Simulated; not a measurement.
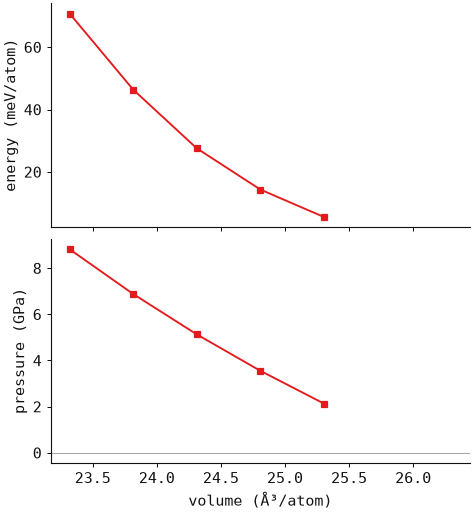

Plotted: energy and pressure against volume for CdS, space group F-43m (No. 216).

Cell as given: a = 4.125 Å, b = 4.125 Å, c = 4.125 Å, α = 60.00°, β = 60.00°, γ = 60.00°; 2 atoms.

Calculation: plane-wave DFT, no spin polarisation; energies at scaled volumes of the given cell, shape and fractions fixed, counted from the fit's minimum, third-order Birch-Murnaghan fit. Level: BHLYP.

- k mesh: 4×4×4
- occupations: Fermi–Dirac
- smearing width: 0.05 eV
- potentials: built-in PAW
- wave cutoff: 420 eV
- density cutoff: 1680 eV

The points at volume 25.80 Å³/atom and 26.30 Å³/atom are left out of the plot. What values does the calculation give there?

```csv
volume (Å³/atom),energy (meV/atom),pressure (GPa)
25.80,0.96,0.84
26.30,0.11,-0.32
```

Keep in mind: coarse k mesh; the functional was run on potentials made for another functional.

The BHLYP equation of state behind this (2 atoms in its input) needed 60 s (wall time) on 2 threads of AMD EPYC 7B13 (Zen 3). The host was shared with other jobs. The program was a development build.
